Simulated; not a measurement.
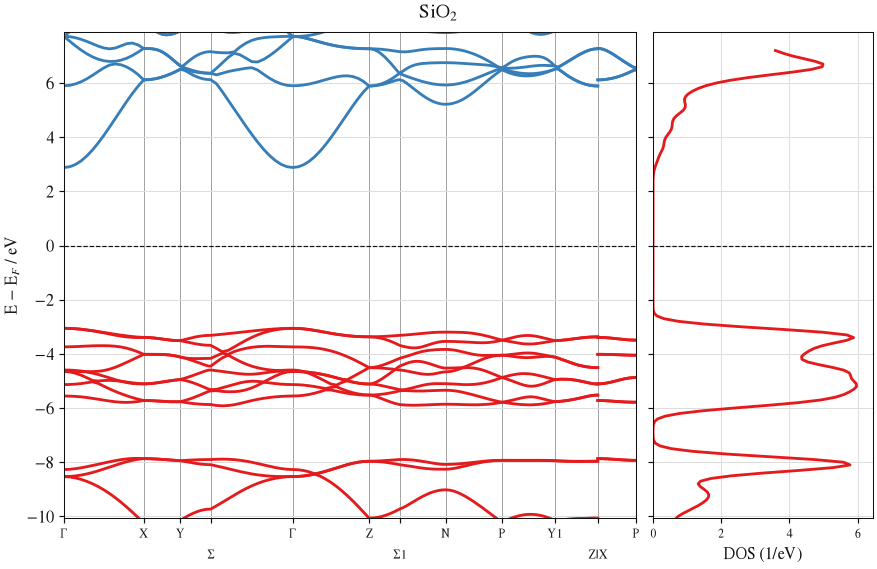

Write a caption that states what the plot shows.

Band structure and density of states of SiO2, space group I-42d (No. 122), 6 atoms in the primitive cell (a = 4.955 Å, c = 7.311 Å (tetragonal axes)). Computed with an electronic-structure code: BLYP, built-in PAW, no spin polarisation, no spin-orbit coupling, 8×8×8 k mesh, 420 eV cutoff, Fermi-Dirac smearing of 0.05 eV. Energies are counted from the Fermi level. The DOS curve is built from the levels of the k mesh with Gaussians 0.55 eV wide, which also blur the band edges; ripples of that width can come from the mesh.

An insulator. The gap along this path is 5.94 eV and direct: both edges lie at Γ. Two bands meet at the valence-band top at Γ: it is doubly degenerate (spin aside). The top valence band spans 0.5 eV and the lowest conduction band 3.6 eV. The direct gaps are 9.51 eV at X, 8.41 eV at N and 10.02 eV at Y1.

The PAW data sets were made with another functional. LDA, GGA and most meta-GGA functionals understate gaps. The cell is at 6 GPa in this functional. The usual form of SiO2 is α-quartz. In reduced coordinates of the cell that was run, X is (0, 0, 0.5), Y is (−0.23, 0.23, 0.5), Σ is (−0.365, 0.365, 0.365), Z is (0.5, 0.5, −0.5), Σ1 is (0.365, 0.635, −0.365), N is (0, 0.5, 0), P is (0.25, 0.25, 0.25) and Y1 is (0.5, 0.5, −0.23).

The BLYP band structure behind this (6 atoms in its input) took 19 s on 2 threads of Arm Neoverse V2, with a peak memory of 0.46 GiB. The command was `dft run input.yaml --threads 2 --pin off --max-ram 5632MiB --backend cpu --events-out ev --progress --plain --runs-dir out`. The host was shared, so the time is rough. The program was a development build.
